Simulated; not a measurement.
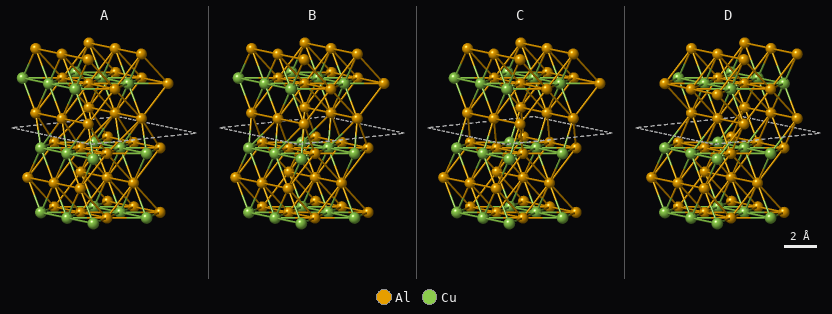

A scan of crystalline Al2Cu (P4/mmm) along one coordinate. Style: ball-and-stick. Shown: the layers on both sides of the dashed plane, from the side, nearly along that plane.

All numbers below come from an electronic-structure code, DFT PBEsol, scalar-relativistic, plane waves, PAW. Set-up: plane-wave cutoff 420 eV; k-point mesh 11 × 16 × 4; occupations gaussian; smearing width 0.15 eV; no spin polarisation. Energies (free energies at the smearing named) are counted from the relaxed crystal.

Q: What is being scanned?

A: The crystal above a cut along the (1 0 0) plane of the conventional cell (between a plane of Al/Cu below and one of Al above, 2.04 Å apart) is slid rigidly by fractions of an in-plane lattice vector 4.98 Å long (a generalised stacking fault). In the frames the slip is 0.10 (A), 0.20 (B), 0.30 (C), 0.50 (D). One cut stands in each cell, which starts 12.3 Å high; nothing is relaxed, and the dashed outline marks the cut. Their energies are 232 mJ/m², 671 mJ/m², 874 mJ/m², 612 mJ/m².

Cost: 6 of the runs behind this (PBEsol single point; inputs of 9 atoms) took 33 s to 2 min of wall time each (median 94 s), on 2 threads of Intel Xeon at 2.7 GHz. The hosts were shared, and the program was a development build.
